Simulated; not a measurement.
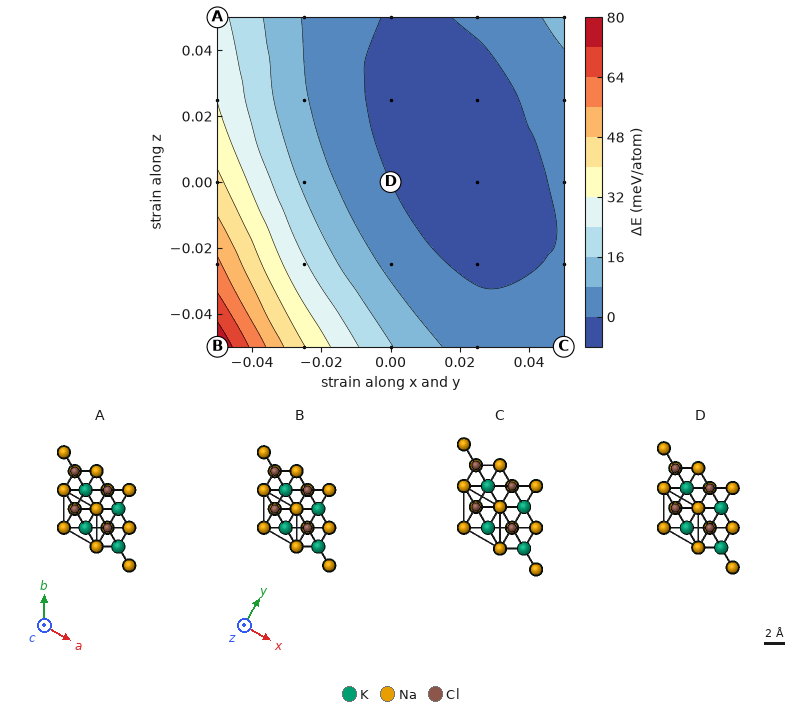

A scan of a crystal of KNaCl2 (R-3m): the cell is strained equally along x and y and separately along z, with the atoms kept at their fractional coordinates. x, y and z are the Cartesian axes of the input. The map is interpolated between the computed points (dots). The lettered frames are marked on it. A ball-and-stick model of the conventional cell (3 times the calculation's cell), repeated 2 × 2 × 1 with one cell outlined, seen along the c axis. Lengths and directions refer to the drawn axes.

Theory: DFT PBE, scalar-relativistic, plane waves, PAW. (plane-wave cutoff 420 eV; k-point mesh 6 × 6 × 6; occupations gaussian; smearing width 0.05 eV; no spin polarisation). Energies (free energies at the smearing named) are counted from the cell as listed in its source, which wasn't relaxed.

What does the map show?

Answer. In pairs of (strain along x and y; strain along z): the lowest computed point lies at (0.025, 0.000) (−4.0 meV/atom), the highest at (−0.050, −0.050) (78.8 meV/atom). The valley is tilted: raising the in-plane strain is made harder by raising the strain along z (cross term 0.52 of the geometric mean of the two curvatures). Over the ranges scanned the energy rises more along the first axis, the in-plane strain. The pressure runs from −1.5 GPa at (0.050, 0.050) to 6.4 GPa at (−0.050, −0.050). The frames lie at A (−0.050, 0.050): 26.6 meV/atom, B (−0.050, −0.050): 78.8 meV/atom, C (0.050, −0.050): 3.7 meV/atom, D (0.000, 0.000): 0.0 meV/atom.

Cost: 25 of the runs behind this (PBE single point; inputs of 4 atoms) took 2.6 to 4.1 s of wall time each (median 3.4 s), on one thread (processor not recorded). The program was a development build.
